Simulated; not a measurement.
Given this structure:

```cif
data_structure
_symmetry_space_group_name_H-M 'P 1'
_symmetry_Int_Tables_number 1
_cell_length_a 4.5326
_cell_length_b 4.5326
_cell_length_c 6.4100
_cell_angle_alpha 90.000
_cell_angle_beta 90.000
_cell_angle_gamma 90.000
_cell_volume 131.69
loop_
_atom_site_label
_atom_site_type_symbol
_atom_site_fract_x
_atom_site_fract_y
_atom_site_fract_z
_atom_site_occupancy
Cd1 Cd 0.00000 0.50000 0.72660 1
Te1 Te 0.00000 0.00000 0.00000 1
Cd2 Cd 0.50000 0.00000 0.22660 1
Te2 Te 0.50000 0.50000 0.50000 1
```

Characterise the structure given above.

Answer. Chemical formula CdTe. The atoms follow space group Imm2 (No. 44); the Bravais lattice is body-centred orthorhombic. One cell contains 2 Cd, 2 Te, 4 atoms in all. The polyhedra are CdTe4 tetrahedra; they share corners. Cd is linked to four Te in a distorted tetrahedral arrangement at 2.69 to 2.86 Å. Around each Te lie four Cd in a distorted tetrahedral arrangement at 2.69 to 2.86 Å. The bonds build a three-dimensional framework.

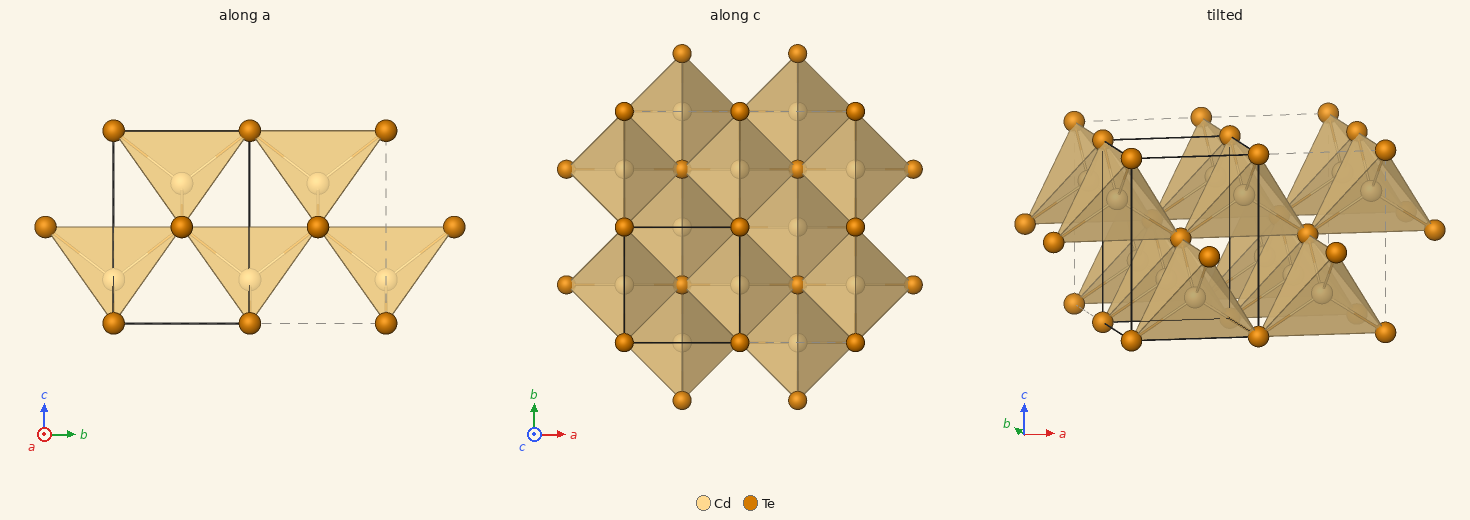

A polyhedral picture of a crystal structure, seen along the a axis, along the c axis and slightly off an axis. Solid lines give the conventional unit cell, repeated here 2×2×1 times. Some atoms of the next cells are drawn as well.

The model was built from a structure as deposited in the Crystallography Open Database. The cell was then strained or its atoms displaced on purpose. It went into a calculation with the program.

At this level of theory the run's own cell isn't at rest (compressed, at 5 GPa and force components up to 0.8 eV/Å), so its distances can differ from those at equilibrium, the more so the softer the solid.

The PBE single point behind this (2 atoms in its input) took 9 s (wall time) on one thread of Arm Neoverse V2, with a peak memory of 0.42 GiB. Command: `dft run input.yaml --threads 1 --pin off --max-ram 2560MiB --backend cpu --events-out ev --progress --plain --runs-dir out`. The host was shared, so the time is rough. The program was a development build.
